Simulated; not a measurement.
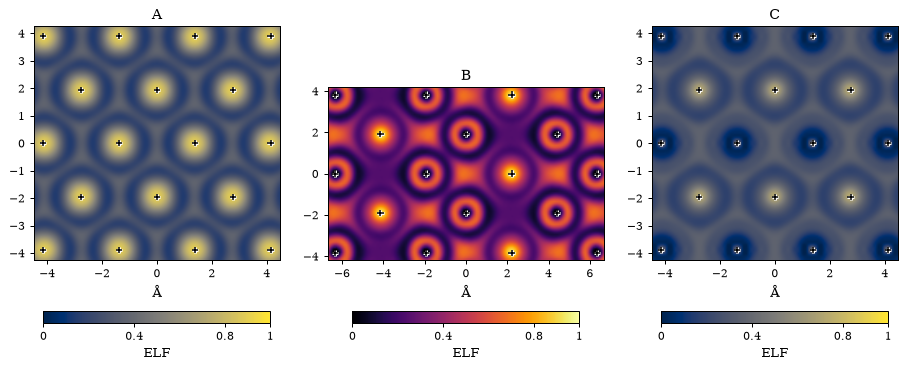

The ELF of 3 systems, each on a plane through atoms (crosses mark nuclei in the plane).

Level of theory: DFT PBEsol, scalar-relativistic, plane waves, PAW.

System 1: Ti2Cd, the (110) plane of the conventional cell. Space group I4/mmm; changed on purpose from its base cell (volume × 0.88, shape and atoms relaxed); computed pressure about 18 GPa in this cell; computed without spin polarisation.

```cif
data_structure
_symmetry_space_group_name_H-M 'P 1'
_symmetry_Int_Tables_number 1
_cell_length_a 2.7057
_cell_length_b 2.7057
_cell_length_c 12.6986
_cell_angle_alpha 90.000
_cell_angle_beta 90.000
_cell_angle_gamma 90.000
_cell_volume 92.97
loop_
_atom_site_label
_atom_site_type_symbol
_atom_site_fract_x
_atom_site_fract_y
_atom_site_fract_z
_atom_site_occupancy
Ti1 Ti 0.00000 0.00000 0.32590 1
Ti2 Ti 0.50000 0.50000 0.82590 1
Ti3 Ti 0.50000 0.50000 0.17410 1
Ti4 Ti 0.00000 0.00000 0.67410 1
Cd1 Cd 0.00000 0.00000 0.00000 1
Cd2 Cd 0.50000 0.50000 0.50000 1
```

System 2: Fe, the (110) plane of the conventional cell. Space group Im-3m; changed on purpose from its base cell (volume × 0.97); computed pressure about 8 GPa in this cell; spin-polarised.

System 3: GaNi, the (11̄0) plane of the conventional cell. Space group Pm-3m; changed on purpose from its base cell (volume × 0.88); computed pressure about 31 GPa in this cell; computed without spin polarisation.

Q: Which map belongs to which system?

A: Panel A is system 2, Fe: the plane holds Fe. Fe–Fe (2.39 Å): the ELF is about 0.25 at the midpoint (no localised pair shows between them). Panel B is system 1, Ti2Cd: the plane holds Ti and Cd. Ti–Ti (2.72 Å): the ELF is about 0.20 at the midpoint: no localised pair shows between them. Panel C is system 3, GaNi: the plane holds Ga and Ni. Ga–Ni (2.38 Å): the ELF is about 0.30 at the midpoint (no localised pair shows between them).

Wall-clock times: PBEsol single point (2 runs), 4.2 to 8.4 s each; PBEsol fixed-volume relaxation (3 atoms), 4 min. They ran on one thread of Arm Neoverse V1 or Arm Neoverse V2. Launch command: `dft run input.yaml --threads 1 --pin off --max-ram 2560MiB --backend cpu --events-out ev --progress --plain --runs-dir out`. This isn't a like-for-like benchmark. The hosts were shared, so the times are rough. The program was a development build.
